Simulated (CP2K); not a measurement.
System: GeSe (space group Fm-3m).

How it was computed, with CP2K 2026.2: DFT in Gaussian orbitals with a plane-wave density, no spin polarisation; energies at scaled volumes of the given cell, shape and fractions fixed, counted from the fit's minimum, third-order Birch-Murnaghan fit. All runs: no spin polarisation.

k mesh 8×8×8; occupations Fermi–Dirac; density cutoff 6123 eV.

Settings that differ: PBEsol: potentials GTH-PBE-with-UZH-TZVP-basis, smearing width 0.01 eV; LDA: potentials GTH-PADE-with-UZH-TZVP-basis, smearing width 0.05 eV.

Predict the pressure against volume, with one curve for each functional. The cases: PBEsol; LDA.

The fitted equilibrium volumes, smallest first, are LDA 20.981, PBEsol 22.127 Å³/atom. The fitted bulk moduli, smallest first, are PBEsol 65.9, LDA 71.1 GPa. For PBEsol, the pressure falls from 4.55 GPa at volume 20.82 Å³/atom to −3.45 GPa at 23.48 Å³/atom, and changes sign near 22.13 Å³/atom. For LDA, the pressure falls from 0.54 GPa at volume 20.82 Å³/atom to −6.26 GPa at 23.48 Å³/atom, and changes sign near 20.99 Å³/atom.

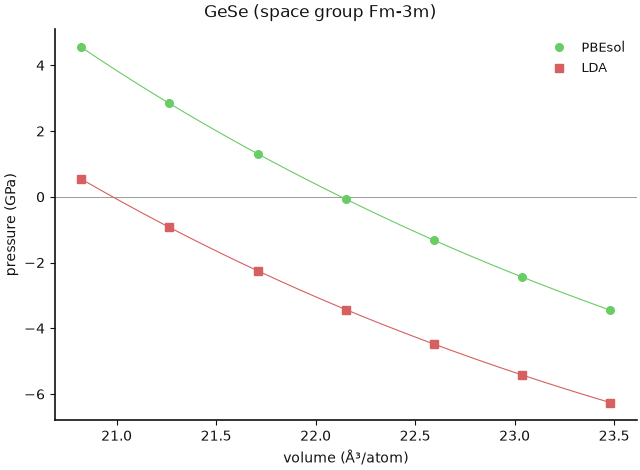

Wall times with 2 atoms in the input: LDA equation of state, 58 s on one thread of AMD EPYC 9R45 (Zen 5); PBEsol equation of state, 2.7 min on one thread of Intel Xeon Platinum 8259CL (Skylake/Cascade Lake). This isn't a like-for-like benchmark. The hosts were shared with other jobs, which can slow a run.
